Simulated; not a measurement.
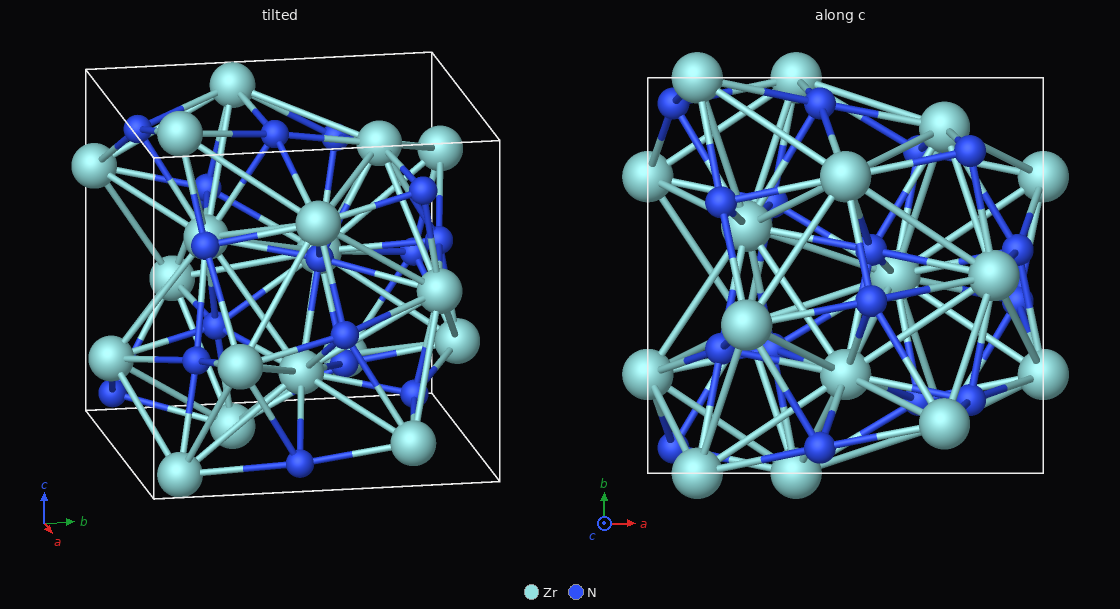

We look at a ball-and-stick model of the crystal slightly off an axis and along the c axis. The lines enclose the conventional unit cell; boundary atoms appear with their images.

Zr3N4, space group I-43d (No. 220), a = 6.776 Å, b = 6.776 Å, c = 6.776 Å, α = 90.00°, β = 90.00°, γ = 90.00°. The structure was taken from a structure as deposited in the Crystallography Open Database. Earlier steps of the study may have refined or changed the cell and positions. The program was used for an electronic-structure calculation on it.

This one geometry was computed with an electronic-structure code (DFT, plane waves, PAW) at five levels of theory: PBE with spin-orbit coupling, PBE0, HSE06, PBE and r2SCAN. It was relaxed beforehand with r2SCAN.

Which level gives the highest pressure at this volume, and what does that say about its equilibrium volume?

Highest: PBE with spin-orbit coupling (2.0 GPa) and PBE (2.1 GPa), which points to the largest equilibrium volume. Lowest, with the smallest volume: PBE0 (-3.8 GPa) and HSE06 (-4.0 GPa). Levels within 0.5 GPa of each other can't be told apart.

How does the band gap change with the level of theory?

PBE with spin-orbit coupling: a gap of 0.65 eV, direct; PBE: a gap of 0.68 eV, direct; r2SCAN: a gap of 1.01 eV, direct; HSE06: a gap of 1.56 eV, direct; PBE0: a gap of 2.26 eV, direct.

Collect the results in a table.

| level | cutoff (eV) | k-mesh of the run's cell | gap (eV) | pressure (GPa) |
| --- | --- | --- | --- | --- |
| PBE with spin-orbit coupling | 420 | 6×6×6 | 0.65 | 2.0 |
| PBE0 | 420 | 4×4×4 | 2.26 | -3.8 |
| HSE06 | 420 | 4×4×4 | 1.56 | -4.0 |
| PBE | 420 | 6×6×6 | 0.68 | 2.1 |
| r2SCAN | 500 | 6×6×6 | 1.01 | 0.0 |

Gaps are taken on the k-mesh, the band path or extra points of each run.

Time and hardware: 5 timed runs behind this (inputs of 14 atoms) took 32 s to 2.9 min of wall time each (median 61 s), on one NVIDIA H100 GPU, with 2 threads of AMD EPYC 7R13 (Zen 3). Among them: r2SCAN single point, 32 s; PBE band structure, 61 s; PBE0 single point, 2.7 min; HSE06 single point, 2.9 min. This isn't a like-for-like benchmark. The hosts were shared with other jobs. The program was a development build.
